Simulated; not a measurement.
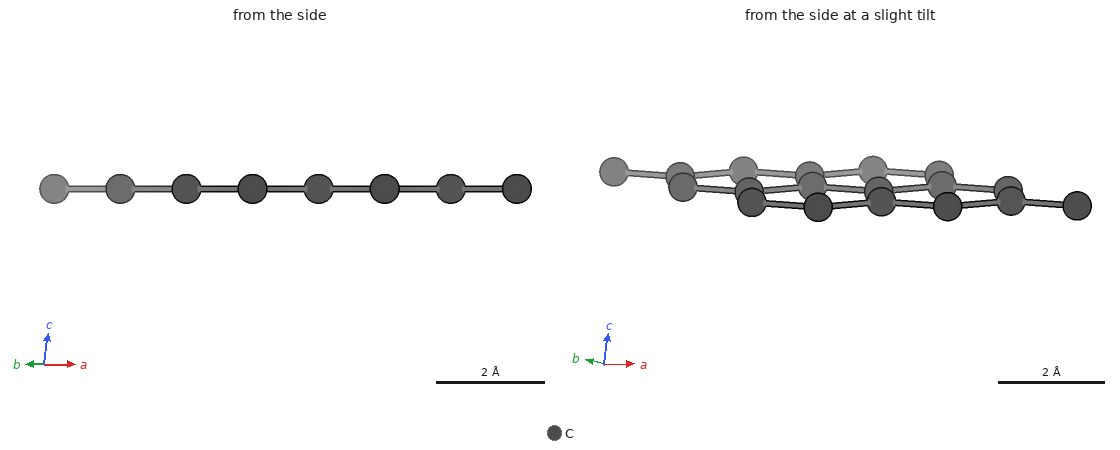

A ball-and-stick picture of a periodic sheet, seen from the side and from the side at a slight tilt. The surface normal points up in side views; the vacuum is left out. 3×3 cells are drawn in the plane, with atoms at the edges repeated.

The cell holds 2 C.

**What is the slab's thickness, atom centre to atom centre?**

About 0.0 Å from the lowest to the highest atom.

**Describe the coordination and connectivity.**

Around each C lie three C in a trigonal planar arrangement at about 1.4 Å. The contacts within bonding distance build C layers parallel to the surface.

The structure comes from a structure listed in the Materials Project. The cell was then strained or its atoms displaced on purpose. An electronic-structure calculation with the program was run on it.

The PBE+D3(BJ) single point behind this (2 atoms in its input) took 63 s of wall time on one thread of Intel Xeon at 2.5 GHz (Skylake/Cascade Lake), with a peak memory of 0.96 GiB. The host was shared with other jobs. The program was a development build.
